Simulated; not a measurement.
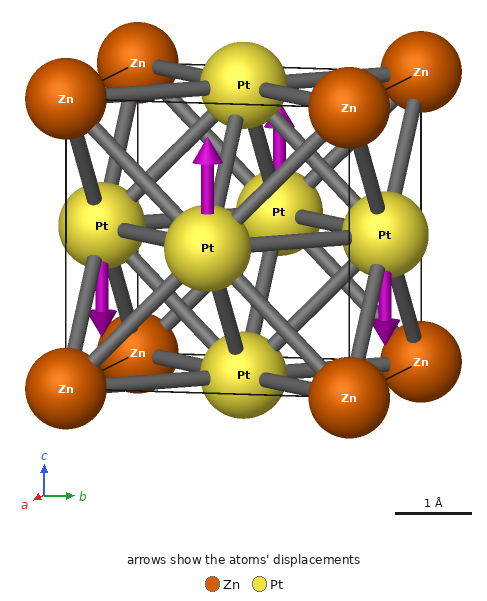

The lowest optical mode of a crystal of ZnPt3, space group Pm-3m (No. 221), at the zone centre. The purple arrows are the displacements of the atoms (eigenvector over the root of the mass), of arbitrary overall length and sign. The picture is a ball-and-stick view of the cell of the calculation, seen slightly off an axis.

Level of theory: DFT LDA, scalar-relativistic, plane waves, PAW.

Input file:
```yaml
crystal:
  lattice:
    - [3.8491508068, 0.0, 0.0]
    - [0.0, 3.8491508068, 0.0]
    - [0.0, 0.0, 3.8491508068]
  atoms:
    - { symbol: Zn, position: [0.0, 0.0, 0.0] }
    - { symbol: Pt, position: [0.0, 0.5, 0.5] }
    - { symbol: Pt, position: [0.5, 0.0, 0.5] }
    - { symbol: Pt, position: [0.5, 0.5, 0.0] }
basis:
  ecutwfc: 420
kpoints:
  mp_grid: { grid: [12, 12, 12] }
hamiltonian:
  xc: lda
scf:
  occupations: { method: fermi_dirac, width: 0.15 }
output:
  eigenvalues: true
phonons:
  method: dfpt
  eigenvectors: true
```

Run as
```bash
dft run input.yaml --threads 1 --pin off --max-ram 3072MiB --backend cpu --events-out ev --progress --plain --runs-dir out
```

The frequencies depend somewhat on the k-mesh and the smearing.

Question: Is this crystal at a minimum with respect to the drawn distortion?

Answer: Yes: this softest mode has a real frequency, and so have all others here. That speaks for this wave vector alone: the rest of the zone isn't judged here. This is the T₂u mode (triply degenerate; one member of the set is drawn) at 3.36 THz, the lowest optical level, silent by symmetry (neither infrared- nor Raman-active). The Zn atoms stay at rest; atoms of one kind move against one another, with no net shift of their sublattice.

Timing: a run of the LDA phonon calculation behind this needed 8.1 min of wall time on one thread of Arm Neoverse V2, with a peak memory of 1.9 GiB. The host was shared, and the program was a development build.
